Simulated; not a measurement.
# Two runs on CuAgO2

System: CuAgO2 (C2/m, 4 atoms in the cell).
Method of run A: DFT PBE, spin-orbit coupling, plane waves, PAW.

The structure derives from an entry of the Crystallography Open Database. Text and figures count atoms from 1; the logs count them from 0 in places.

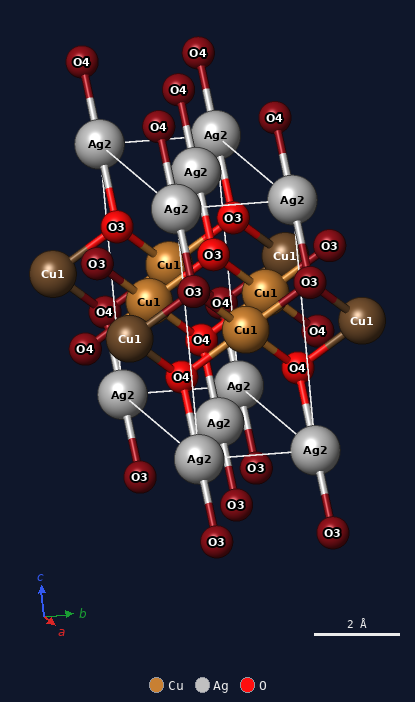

The structure (ball-and-stick view of the cell 2 times as large as that of the calculation, set on its symmetry axes, seen slightly off an axis; neighbours outside the cell are drawn fainter; atoms are numbered from 1 in the order of the input). An atom can appear more than once, as a periodic image.

**Input, run A**
```yaml
crystal:
  lattice:
    - [3.1096675307, -1.4302216404, -0.0028610786]
    - [3.1096675307, 1.4302216404, -0.0028610786]
    - [-1.861694882, 0.0, 5.6277949109]
  atoms:
    - { symbol: Cu, position: [0.5, 0.5, 0.5] }
    - { symbol: Ag, position: [0.0, 0.0, 0.0] }
    - { symbol: O, position: [0.1400682349, 0.1400682349, 0.7068596643] }
    - { symbol: O, position: [0.8599317651, 0.8599317651, 0.2931403357] }
basis:
  ecutwfc: 420
  ecutrho_ratio: 4
kpoints:
  mp_grid: { grid: [8, 8, 4] }
hamiltonian:
  xc: pbe
scf:
  occupations: { method: gaussian, width: 0.05 }
output:
  forces: true
  stress: true
  eigenvalues: true
  populations: true
  topological_invariants: true
magnetization:
  noncollinear: true
  spin_orbit: true
```

Launched with:
```bash
dft run input.yaml --threads 4 --pin off --max-ram 9216MiB --backend cpu --events-out ev --progress --plain --runs-dir out
```

Hardware: 4 threads of Arm Neoverse V1, 24 GiB of memory available, shared host.

**Output, shortened to warnings, some set-up lines, iterations and results (run A)**
```
Basis set: ecut = 420 eV, 961 PW (Γ), exchange–correlation on 48×48×80 points (8 copies of the dense FFT grid, shifted against one another)
Symmetry: 4 space group operations + 4 with time reversal
k-points: 78 of 256
Initial density: superposition of atomic densities (chi_scale 0.1, normalization cell, long waves kept (reshape's long-wave potential 0.21 eV rms))
[...]
SCF iter   1: F=—  HF=-15350.840431 eV  |F-HF|=—  |Δ(HF+E_count)|=         —  Δρ=1.34e-1  dr2=7.63e0  dr2_m=0.00e0 (ungated)  ethr=3.10e-3  |M|=0.00e0 ∫|m|=0.00e0 μB  …
SCF iter   2: F=—  HF=-15349.977579 eV  |F-HF|=—  |Δ(HF+E_count)|=   8.63e-1  Δρ=5.61e-2  dr2=9.87e-1  dr2_m=0.00e0 (ungated)  ethr=3.10e-3  |M|=0.00e0 ∫|m|=0.00e0 μB  …
SCF iter   3: F=—  HF=-15349.773841 eV  |F-HF|=—  |Δ(HF+E_count)|=   2.04e-1  Δρ=4.69e-2  dr2=8.51e-1  dr2_m=0.00e0 (ungated)  ethr=1.97e-3  |M|=0.00e0 ∫|m|=0.00e0 μB  …
SCF iter   4: F=—  HF=-15349.727677 eV  |F-HF|=—  |Δ(HF+E_count)|=   4.62e-2  Δρ=1.68e-2  dr2=9.78e-2  dr2_m=0.00e0 (ungated)  ethr=1.70e-3  |M|=0.00e0 ∫|m|=0.00e0 μB  …
SCF iter   5: F=—  HF=-15349.744163 eV  |F-HF|=—  |Δ(HF+E_count)|=   1.65e-2  Δρ=1.95e-2  dr2=1.92e-1  dr2_m=0.00e0 (ungated)  ethr=1.96e-4  |M|=0.00e0 ∫|m|=0.00e0 μB  …
SCF iter   6: F=—  HF=-15349.725897 eV  |F-HF|=—  |Δ(HF+E_count)|=   1.83e-2  Δρ=9.33e-3  dr2=4.61e-2  dr2_m=0.00e0 (ungated)  ethr=1.96e-4  |M|=0.00e0 ∫|m|=0.00e0 μB  …
SCF iter   7: F=—  HF=-15349.720703 eV  |F-HF|=—  |Δ(HF+E_count)|=   5.19e-3  Δρ=1.30e-3  dr2=1.02e-3  dr2_m=0.00e0 (ungated)  ethr=9.22e-5  |M|=0.00e0 ∫|m|=0.00e0 μB  …
SCF iter   8: F=—  HF=-15349.720667 eV  |F-HF|=—  |Δ(HF+E_count)|=   3.53e-5  Δρ=4.04e-4  dr2=7.55e-5  dr2_m=0.00e0 (ungated)  ethr=2.04e-6  |M|=0.00e0 ∫|m|=0.00e0 μB  …
SCF iter   9: F=—  HF=-15349.720688 eV  |F-HF|=—  |Δ(HF+E_count)|=   2.12e-5  Δρ=1.22e-4  dr2=5.21e-6  dr2_m=0.00e0 (ungated)  ethr=1.51e-7  |M|=0.00e0 ∫|m|=0.00e0 μB  …
SCF iter  10: F=—  HF=-15349.720690 eV  |F-HF|=—  |Δ(HF+E_count)|=   1.38e-6  Δρ=1.95e-5  dr2=9.13e-8  dr2_m=0.00e0 (ungated)  ethr=2.00e-10  |M|=0.00e0 ∫|m|=0.00e0 μB  …
SCF iter  11: F=—  HF=-15349.720690 eV  |F-HF|=—  |Δ(HF+E_count)|=   1.07e-7  Δρ=3.81e-5  dr2=5.76e-7  dr2_m=0.00e0 (ungated)  ethr=1.83e-10  |M|=0.00e0 ∫|m|=0.00e0 μB  …
SCF iter  12: F=-15349.720690 eV  HF=-15349.720690 eV  |F-HF|=3.72e-8  |Δ(HF+E_count)|=   5.68e-8  Δρ=1.00e-5  dr2=3.67e-8  dr2_m=0.00e0 (ungated)  ethr=1.83e-10  |M|=0.00e0 …
SCF 1 converged in 12 iterations: F = -15349.720690 eV  dr2 = 3.67e-8
NSCF: frozen V_eff on 72 k-points
SCF converged after 12 iterations
Magnetization: |M| = 0.0000 μB,  M = (+0.0000, +0.0000, +0.0000) μB
Absolute magnetization: 0.0000 μB (∫|m|)
  site 0: m = (+0.0000, +0.0000, +0.0000) μB, |m| = 0.0000 μB  (R = 0.79 Å)
  site 1: m = (+0.0000, +0.0000, +0.0000) μB, |m| = 0.0000 μB  (R = 0.90 Å)
  site 2: m = (+0.0000, +0.0000, +0.0000) μB, |m| = 0.0000 μB  (R = 0.79 Å)
  site 3: m = (+0.0000, +0.0000, +0.0000) μB, |m| = 0.0000 μB  (R = 0.79 Å)
Free energy (F): -15349.720690 eV
Harris-Foulkes:  -15349.720690 eV  (|F-HF|=3.72e-8)
Internal energy: -15349.718771 eV  (E = F + TS)
E sigma→0 (E₀):  -15349.719730 eV
Entropy (-TS):   -0.001919 eV (-0.480 meV/atom)
Fermi energy:    10.722300 eV
--- Per-component energies (eV) ---
  E_band       = -787.186256
  E_kinetic    = 1167.628024
  E_local      = -8041.637078  (includes V_loc(G=0)·N_el)
  E_nonlocal   = 559.609923
  E_hartree    = 3490.179231
  E_xc         = -418.486692
  E_vxc        = -534.009968  (∫ρ·V_xc dr)
  E_paw        = -5874.726551  (= ΣΔE_a)
  E_vpaw       = -919.150995  (= ΣTr[D̂ρ^β])
  E_aug_tail   = 0.005251  (compensation charges beyond the density's cutoff)
  E_ewald      = -6232.290878
  E_smearing   = -0.001919  (= −TS)
  E_closure    = 0.000000  (closes the sum)
  Σ components = -15349.720690   (vs F -15349.720690, Δ=0.00e0)
--- Forces (eV/Å), atoms counted from 1 ---
  atom   1  Cu     0.00000000     0.00000000     0.00000000
  atom   2  Ag     0.00000000     0.00000000     0.00000000
  atom   3  O     -0.27890417    -0.00000000    -0.21641285
  atom   4  O      0.27890417     0.00000000     0.21641285
  max |Σ_I F_I| component: 2.78e-17 eV/Å
--- Stress (GPa, compression-positive) ---
       -0.074626       0.000000      -0.128621
        0.000000      -3.522535       0.000000
       -0.128598       0.000000      -3.596524
  P = ⅓ Tr σ = -2.3979 GPa (-23.979 kbar)
--- Löwdin populations: 4 sites ---
  site symbol       q [e]
     0     Cu     17.8287
     1     Ag     18.2967
     2      O      6.8303
     3      O      6.8303
  spilling = 0.004281 (of n_electrons = 50.000000)
--- Topological invariants of the lowest 50 bands, as many as the electrons (of this functional, at the state reached) ---
  Z2 = 0;(000), z4 = 0
  bands 50 and 51 are separated throughout the zone, as estimated from the states at the SCF's k-points
  smallest direct gap kept (no minimum is searched for): 0.0852 eV, known to 1.9e-3 eV, at k = (0.2070, 0.7793, 0.4844) in reciprocal vectors
  plane       ν
  k1 = 0      0
  k1 = 1/2    0
  k2 = 0      0
  k2 = 1/2    0
  k3 = 0      0
  k3 = 1/2    0
```

For run B the input was changed thus:
```diff
-    - [3.1096675307, -1.4302216404, -0.0028610786]
-    - [3.1096675307, 1.4302216404, -0.0028610786]
-    - [-1.861694882, 0.0, 5.6277949109]
+    - [3.0595028306, -1.4071495149, -0.0028149241]
+    - [3.0595028306, 1.4071495149, -0.0028149241]
+    - [-1.8316622935, 0.0, 5.5370081496]
```

What does this change do to the results?

With the same functional and potentials, run B lies 2.9 meV per atom higher. The pressure goes from −2.40 to 4.30 GPa. The largest force goes from 0.353 to 0.013 eV/Å. The volume per atom goes from 12.51 to 11.92 Å³. The cell is scaled evenly with the atoms at fixed fractional positions, so −ΔP/Δ ln V estimates the bulk modulus midway between the two volumes: about 140 GPa. The SCF takes 11 iterations against 12. The plane waves at Γ go from 961 to 945.

**Output, shortened to warnings, some set-up lines, iterations and results (run B)**
```
Basis set: ecut = 420 eV, 945 PW (Γ), exchange–correlation on 48×48×80 points (8 copies of the dense FFT grid, shifted against one another)
Symmetry: 4 space group operations + 4 with time reversal
k-points: 78 of 256
Initial density: superposition of atomic densities (chi_scale 0.1, normalization cell, long waves kept (reshape's long-wave potential 0.20 eV rms))
[...]
SCF iter   1: F=—  HF=-15350.833543 eV  |F-HF|=—  |Δ(HF+E_count)|=         —  Δρ=1.40e-1  dr2=7.85e0  dr2_m=0.00e0 (ungated)  ethr=3.10e-3  |M|=0.00e0 ∫|m|=0.00e0 μB  …
SCF iter   2: F=—  HF=-15349.970389 eV  |F-HF|=—  |Δ(HF+E_count)|=   8.63e-1  Δρ=5.62e-2  dr2=9.11e-1  dr2_m=0.00e0 (ungated)  ethr=3.10e-3  |M|=0.00e0 ∫|m|=0.00e0 μB  …
SCF iter   3: F=—  HF=-15349.761150 eV  |F-HF|=—  |Δ(HF+E_count)|=   2.09e-1  Δρ=4.60e-2  dr2=7.81e-1  dr2_m=0.00e0 (ungated)  ethr=1.82e-3  |M|=0.00e0 ∫|m|=0.00e0 μB  …
SCF iter   4: F=—  HF=-15349.718767 eV  |F-HF|=—  |Δ(HF+E_count)|=   4.24e-2  Δρ=1.75e-2  dr2=1.09e-1  dr2_m=0.00e0 (ungated)  ethr=1.56e-3  |M|=0.00e0 ∫|m|=0.00e0 μB  …
SCF iter   5: F=—  HF=-15349.736472 eV  |F-HF|=—  |Δ(HF+E_count)|=   1.77e-2  Δρ=2.10e-2  dr2=2.14e-1  dr2_m=0.00e0 (ungated)  ethr=2.18e-4  |M|=0.00e0 ∫|m|=0.00e0 μB  …
SCF iter   6: F=—  HF=-15349.716816 eV  |F-HF|=—  |Δ(HF+E_count)|=   1.97e-2  Δρ=1.12e-2  dr2=6.39e-2  dr2_m=0.00e0 (ungated)  ethr=2.18e-4  |M|=0.00e0 ∫|m|=0.00e0 μB  …
SCF iter   7: F=—  HF=-15349.709241 eV  |F-HF|=—  |Δ(HF+E_count)|=   7.58e-3  Δρ=2.53e-3  dr2=3.63e-3  dr2_m=0.00e0 (ungated)  ethr=1.28e-4  |M|=0.00e0 ∫|m|=0.00e0 μB  …
SCF iter   8: F=—  HF=-15349.708923 eV  |F-HF|=—  |Δ(HF+E_count)|=   3.17e-4  Δρ=7.11e-4  dr2=2.30e-4  dr2_m=0.00e0 (ungated)  ethr=7.26e-6  |M|=0.00e0 ∫|m|=0.00e0 μB  …
SCF iter   9: F=—  HF=-15349.708913 eV  |F-HF|=—  |Δ(HF+E_count)|=   1.01e-5  Δρ=1.37e-4  dr2=5.93e-6  dr2_m=0.00e0 (ungated)  ethr=4.60e-7  |M|=0.00e0 ∫|m|=0.00e0 μB  …
SCF iter  10: F=—  HF=-15349.708926 eV  |F-HF|=—  |Δ(HF+E_count)|=   1.23e-5  Δρ=3.75e-5  dr2=6.37e-7  dr2_m=0.00e0 (ungated)  ethr=1.19e-8  |M|=0.00e0 ∫|m|=0.00e0 μB  …
SCF iter  11: F=-15349.708926 eV  HF=-15349.708926 eV  |F-HF|=3.71e-8  |Δ(HF+E_count)|=   9.55e-9  Δρ=1.01e-5  dr2=4.50e-8  dr2_m=0.00e0 (ungated)  ethr=2.00e-10  |M|=0.00e0 …
SCF 1 converged in 11 iterations: F = -15349.708926 eV  dr2 = 4.50e-8
NSCF: frozen V_eff on 72 k-points
SCF converged after 11 iterations
Magnetization: |M| = 0.0000 μB,  M = (+0.0000, +0.0000, +0.0000) μB
Absolute magnetization: 0.0000 μB (∫|m|)
  site 0: m = (+0.0000, +0.0000, +0.0000) μB, |m| = 0.0000 μB  (R = 0.77 Å)
  site 1: m = (+0.0000, +0.0000, +0.0000) μB, |m| = 0.0000 μB  (R = 0.88 Å)
  site 2: m = (+0.0000, +0.0000, +0.0000) μB, |m| = 0.0000 μB  (R = 0.77 Å)
  site 3: m = (+0.0000, +0.0000, +0.0000) μB, |m| = 0.0000 μB  (R = 0.77 Å)
Free energy (F): -15349.708926 eV
Harris-Foulkes:  -15349.708926 eV  (|F-HF|=3.71e-8)
Internal energy: -15349.706956 eV  (E = F + TS)
E sigma→0 (E₀):  -15349.707941 eV
Entropy (-TS):   -0.001969 eV (-0.492 meV/atom)
Fermi energy:    11.668147 eV
--- Per-component energies (eV) ---
  E_band       = -750.119190
  E_kinetic    = 1170.494179
  E_local      = -7875.943850  (includes V_loc(G=0)·N_el)
  E_nonlocal   = 559.226509
  E_hartree    = 3424.890489
  E_xc         = -419.629695
  E_vxc        = -535.602477  (∫ρ·V_xc dr)
  E_paw        = -5874.271984  (= ΣΔE_a)
  E_vpaw       = -918.067827  (= ΣTr[D̂ρ^β])
  E_aug_tail   = 0.005139  (compensation charges beyond the density's cutoff)
  E_ewald      = -6334.477743
  E_smearing   = -0.001969  (= −TS)
  E_closure    = -0.000000  (closes the sum)
  Σ components = -15349.708926   (vs F -15349.708926, Δ=0.00e0)
--- Forces (eV/Å), atoms counted from 1 ---
  atom   1  Cu     0.00000000    -0.00000000     0.00000000
  atom   2  Ag     0.00000000     0.00000000     0.00000000
  atom   3  O     -0.00650635    -0.00000000     0.01095728
  atom   4  O      0.00650635     0.00000000    -0.01095728
  max |Σ_I F_I| component: 8.67e-19 eV/Å
--- Stress (GPa, compression-positive) ---
        4.292964       0.000000       0.070613
        0.000000       4.375013       0.000000
        0.070590       0.000000       4.221318
  P = ⅓ Tr σ = 4.2964 GPa (42.964 kbar)
--- Löwdin populations: 4 sites ---
  site symbol       q [e]
     0     Cu     17.8185
     1     Ag     18.2893
     2      O      6.8385
     3      O      6.8385
  spilling = 0.004302 (of n_electrons = 50.000000)
--- Topological invariants of the lowest 50 bands, as many as the electrons (of this functional, at the state reached) ---
  Z2 = 0;(000), z4 = 0
  bands 50 and 51 are separated throughout the zone, as estimated from the states at the SCF's k-points
  smallest direct gap kept (no minimum is searched for): 0.0874 eV, known to 1.7e-3 eV, at k = (0.2070, 0.7793, 0.4844) in reciprocal vectors
  plane       ν
  k1 = 0      0
  k1 = 1/2    0
  k2 = 0      0
  k2 = 1/2    0
  k3 = 0      0
  k3 = 1/2    0
```

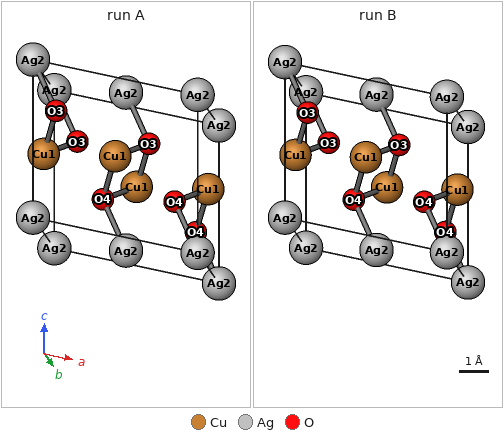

The two input geometries at one scale (ball-and-stick view of the cell 2 times as large as that of the calculation, set on its symmetry axes, seen at an oblique angle). The atoms keep their places relative to the cell (all moves are under 0.005 Å). Cell: a 6.219 → 6.119 Å (−1.6 %), b 2.860 → 2.814 Å (−1.6 %), c 5.928 → 5.832 Å (−1.6 %). Volume −4.8 %. Among the contacts that change: Ag2–O3 2.175 → 2.140 Å, Cu1–O3 1.907 → 1.876 Å.

**The two runs side by side**

| quantity | run A | run B |
| --- | --- | --- |
| outcome | converged | converged |
| free energy per atom (eV) | −3837.4302 | −3837.4272 |
| energy per atom, smearing taken to zero (eV) | −3837.4299 | −3837.4270 |
| gap on the mesh (eV) | 0.00 | 0.00 |
| net moment of the cell (μB) | 0.00 | 0.00 |
| absolute moment of the cell (μB) | 0.00 | 0.00 |
| pressure (GPa) | −2.40 | 4.30 |
| volume per atom (Å³) | 12.51 | 11.92 |
| largest force (eV/Å) | 0.353 | 0.013 |
| SCF iterations | 12 | 11 |
| irreducible k-points | 78 | 78 |
| plane waves at Γ | 961 | 945 |
| wall time (shared host) | 4.3 min | 4.2 min |
